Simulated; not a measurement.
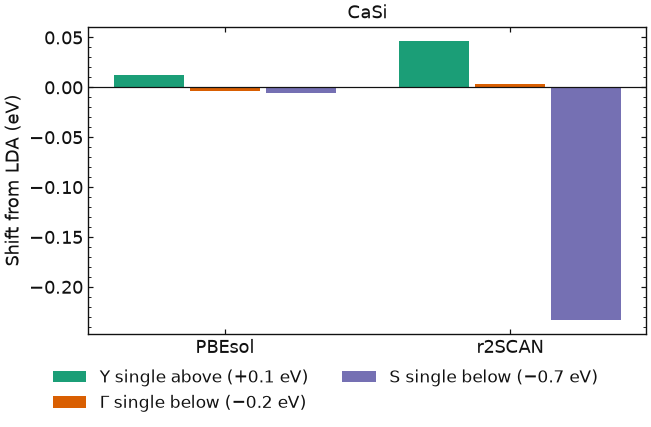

Levels near the Fermi level of CaSi, space group Cmcm, 4 atoms in the primitive cell (a = 5.87 Å, b = 5.87 Å, c = 3.91 Å, α = 90.00°, β = 90.00°, γ = 133.93°), a metal, by three methods on one cell, as shifts from LDA. Each level is counted from the Fermi level of its run and named by k point, degeneracy (spin aside) and side; the legend gives its LDA energy. In reduced coordinates of the cell that was run, Y is (−0.5, 0.5, 0) and S is (0, 0.5, 0). The cell is at −5 GPa in LDA.

Q: Which method departs most from LDA, and how?

A: r2SCAN: it moves Y single above by +0.05 eV, Γ single below by 0.00 eV and S single below by −0.23 eV. At these levels the other method stays within 0.01 eV of LDA.

| method | Y single above (eV) | Γ single below (eV) | S single below (eV) |
| --- | --- | --- | --- |
| LDA | 0.11 | −0.23 | −0.72 |
| PBEsol | 0.12 | −0.23 | −0.73 |
| r2SCAN | 0.15 | −0.22 | −0.96 |

Settings. LDA: all-electron LAPW, 6×6×7 k mesh, Fermi-Dirac smearing of 0.05 eV. PBEsol: all-electron LAPW, 6×6×7 k mesh, Fermi-Dirac smearing of 0.05 eV. r2SCAN: all-electron LAPW, 6×6×7 k mesh, Fermi-Dirac smearing of 0.05 eV. No run carries moments or holds spin-orbit coupling.

The Fermi levels are those of this mesh and smearing.

Wall times with 4 atoms in the input: LDA band structure, 22 s; PBEsol band structure, 27 s; r2SCAN band structure, 28 s. They ran on 2 threads of Intel Xeon at 2.5 GHz (Skylake/Cascade Lake). Each time covers all that its run computed. The hosts were shared, so the times are rough. The program was a development build.
